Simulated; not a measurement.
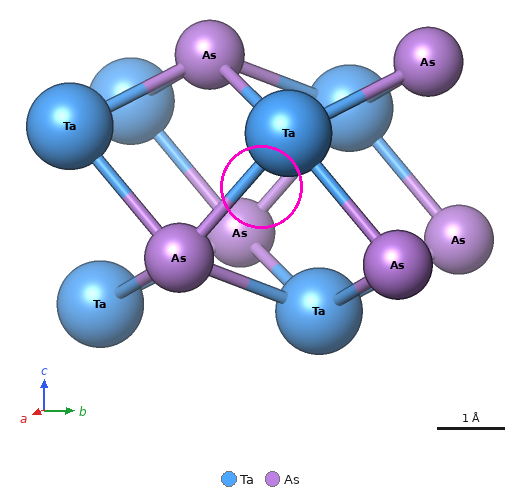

Perfect TaAs. The picture is a ball-and-stick view of the atoms within 3.8 Å of one point, seen slightly off an axis.

Level of theory: DFT PBEsol, scalar-relativistic, plane waves, PAW. Settings: plane-wave cutoff 420 eV; k-point mesh 5 × 5 × 5; occupations gaussian; smearing width 0.1 eV; no spin polarisation. The cell is small and the k-mesh coarse, so the numbers are rough. The axes drawn are those of the host's conventional cell.

An extra hydrogen atom is put between the host's atoms (an interstitial) at the ringed place, in charge state 0. The supercell has 20 sites, and the atoms are relaxed at the host's cell.

**How do the neighbours respond?**

The H atom starts at a place that has, in the undisturbed host, about 3 As at 2.05 to 2.15 Å, 3 Ta at 2.07 to 2.25 Å around it and ends with 3 Ta at 1.92 to 1.98 Å. Of the host's atoms, an arsenic atom moves furthest from its site, by 0.03 Å. The H atom itself moves about 0.91 Å from where it was put, the exact value depending on how a shift of the host is counted. Relaxing the atoms from the host's sites lowers the energy by 0.80 eV. At a tolerance of 0.02 Å the relaxed supercell has space group C2.

The relaxed defect, seen from the same direction:

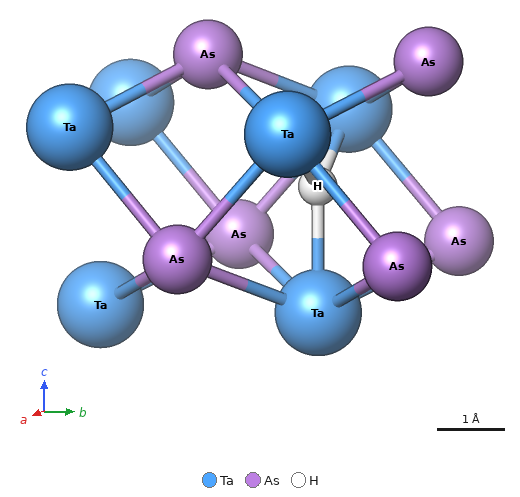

Wall times, where recorded: PBEsol single point (20 atoms), 23 s; PBEsol relaxation (21 atoms), 9.3 min. They ran on 4 threads of Intel Xeon Platinum 8488C (Sapphire Rapids). Launch command: `dft run input.yaml --threads 4 --pin off --max-ram 10240MiB --backend cpu --events-out ev --progress --plain --runs-dir out`. Each time covers all that its run computed. The machines were shared with other jobs. The program was a development build.
